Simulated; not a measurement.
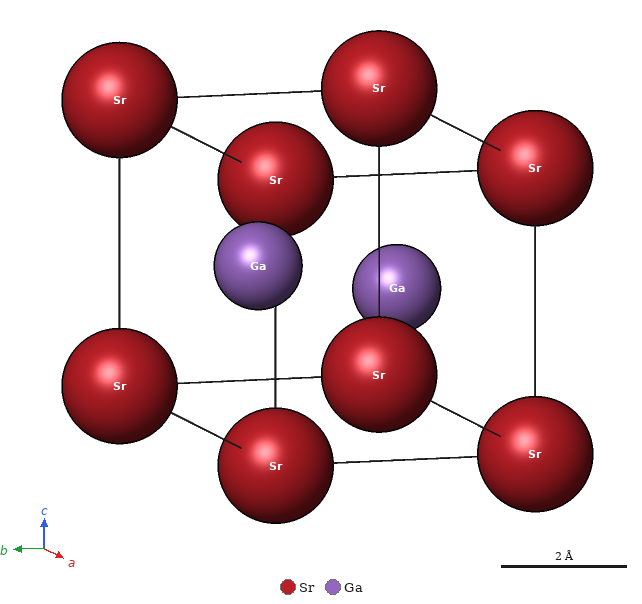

Spheres-only representation of a periodic structure, projected from a general direction. The parallelepiped is the conventional unit cell.

**Determine the stoichiometry.**

SrGa₂. The cell holds 1 Sr, 2 Ga, counting shared atoms by their share.

**What kind of lattice is this?**

Primitive hexagonal.

**Determine the space group.**

P6/mmm (No. 191), with Sr on 1a and Ga on 2d.

**Which known structure type is this?**

AlB₂ type.

Origin of the cell: a structure listed in the Materials Project. The cell was then strained or its atoms displaced on purpose. It went into a calculation with the program.

Run time: the PBEsol single point behind this (3 atoms in its input) took 52 s of wall time on one thread (processor not recorded). The program was a development build.
